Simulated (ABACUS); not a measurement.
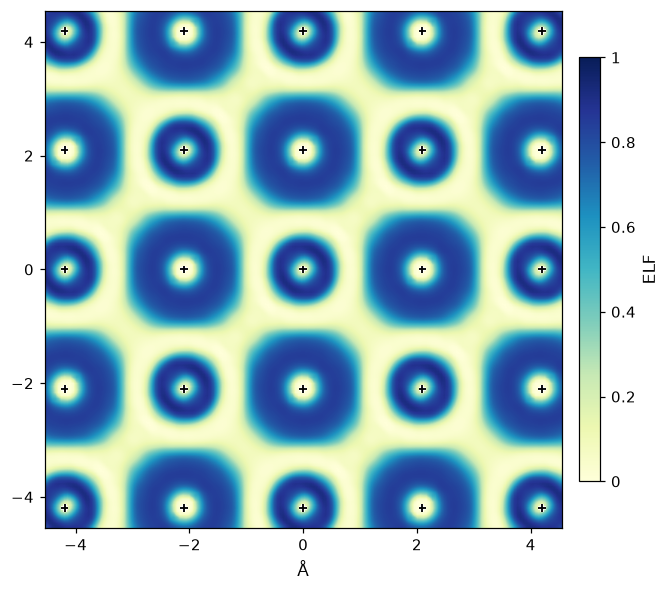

The ELF on a plane through atoms (crosses mark nuclei in the plane).

All numbers below come from Kohn-Sham DFT of a periodic cell, LDA, PseudoDojo NC SR 0.4.1 LDA standard (ABACUS).

Candidates:
A. MgO, a = 4.19 Å, b = 4.19 Å, c = 4.19 Å, α = 90.00°, β = 90.00°, γ = 90.00°. Space group Fm-3m; a cell that goes back to a database of computed crystals (as listed there, or changed since), not necessarily the ambient phase; computed pressure about −3 GPa in this cell.
B. NiO, a = 4.17 Å, b = 4.17 Å, c = 4.17 Å, α = 90.00°, β = 90.00°, γ = 90.00°. Space group Fm-3m; computed pressure about −20 GPa in this cell; spin-polarised, but the moments vanished.

**Which candidate gave the map?**

Candidate A: MgO on the (010) plane of the conventional cell, which holds Mg and O. Mg–O (2.10 Å): the ELF peaks at about 0.85 in the valence shell of O, 0.6 Å from its nucleus, and is about 0.30 at the midpoint: a closed-shell, largely ionic contact.

Time and hardware: of two timed runs behind this (LDA band structure; inputs of 2 atoms), the shorter took 7.2 s of wall time and the longer 11 s, on 4 MPI ranks of AMD EPYC 9R45 (Zen 5) or Intel Xeon Platinum 8259CL (Skylake/Cascade Lake). The hosts were shared with other jobs, which can slow a run.
